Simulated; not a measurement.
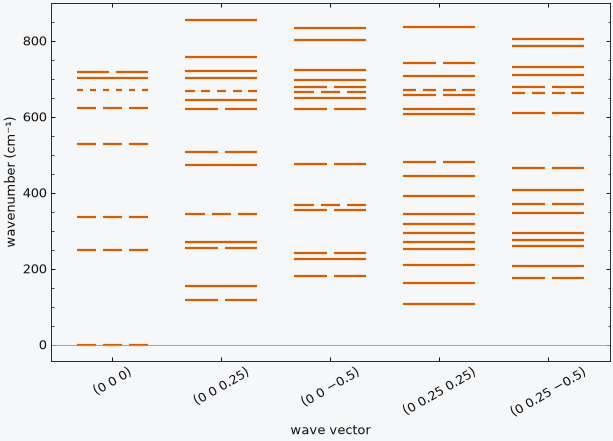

**Figure.** Phonon frequencies at several wave vectors (in fractions of the reciprocal vectors of the given cell) for Al₃GaN₄, space group P-43m (No. 215). Imaginary frequencies are drawn as negative.

No frequency is imaginary, so the structure is stable to these displacements at the wave vectors computed. The highest mode among the wave vectors computed lies at 855.5 cm⁻¹, at (0 0 0.25) (at the zone centre itself the field of polar modes is left out).

Calculation: harmonic phonon frequencies at the irreducible points of a q mesh with atoms at rest in the given cell, q in fractions of the reciprocal cell vectors, no long-range term at q = 0, imaginary frequencies are negative, the first points where there are many; plane waves with PAW datasets. Level: LDA, no spin polarisation.

wave cutoff 420 eV; k mesh 8×8×8; occupations fixed; pressure 0 GPa; phonon method linear response; q mesh 4×4×4.

Starting cell:
```xyz
8
Lattice="4.3702 0.0000 0.0000 0.0000 4.3702 0.0000 0.0000 0.0000 4.3702" Properties=species:S:1:pos:R:3 pbc="T T T"
Al    2.1851    2.1851    0.0000
Al    2.1851    0.0000    2.1851
Al    0.0000    2.1851    2.1851
Ga    0.0000    0.0000    0.0000
N     3.2554    3.2554    1.1149
N     3.2554    1.1149    3.2554
N     1.1149    3.2554    3.2554
N     1.1149    1.1149    1.1149
```

Limits of the calculation: phonon interpolation lacks quadrupole term.

Run time: the LDA phonon run behind this needed 27 min of wall time on 4 threads of virtual AMD Turin (Zen 5), with a peak memory of 3.2 GiB. The command was `dft run input.yaml --threads 4 --pin off --max-ram 12288MiB --backend cpu --events-out ev --progress --plain --runs-dir out`. The host was shared, so the time is rough. The program was a development build.
